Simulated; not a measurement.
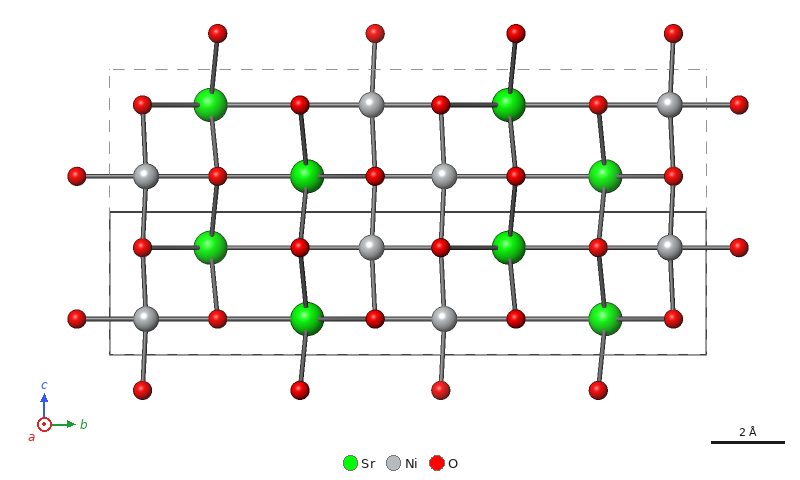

The image is a ball-and-stick drawing of a crystal, viewed along the a axis. The solid box is one conventional unit cell, and 2×1×2 cells are shown. A few atoms beyond the faces are included.

Size of the cell: a = 3.62 Å, b = 16.53 Å, c = 3.95 Å, α = 90.00°, β = 90.00°, γ = 90.00°.

The composition is SrNiO$_{2}$.

**What kind of lattice is this?**

Base-centred orthorhombic.

**What does the coordination shell of Ni look like?**

Four O in a square planar arrangement at about 1.9 to 2.0 Å.

**How is Sr coordinated?**

Seven O at about 2.5 to 2.7 Å.

**Describe the bonded network.**

With all bonds counted the structure is a three-dimensional framework. Leaving out the bonds to Sr, what remains is NiO2 chains along [001].

The geometry is that of a structure as deposited in the Crystallography Open Database, scaled to 103.1 % of the listed volume, without relaxation. An electronic-structure calculation with the program was run on it.

Run time: the run behind this (8 atoms in its input) needed 3.8 min of wall time on one thread (processor not recorded). The program was a development build.
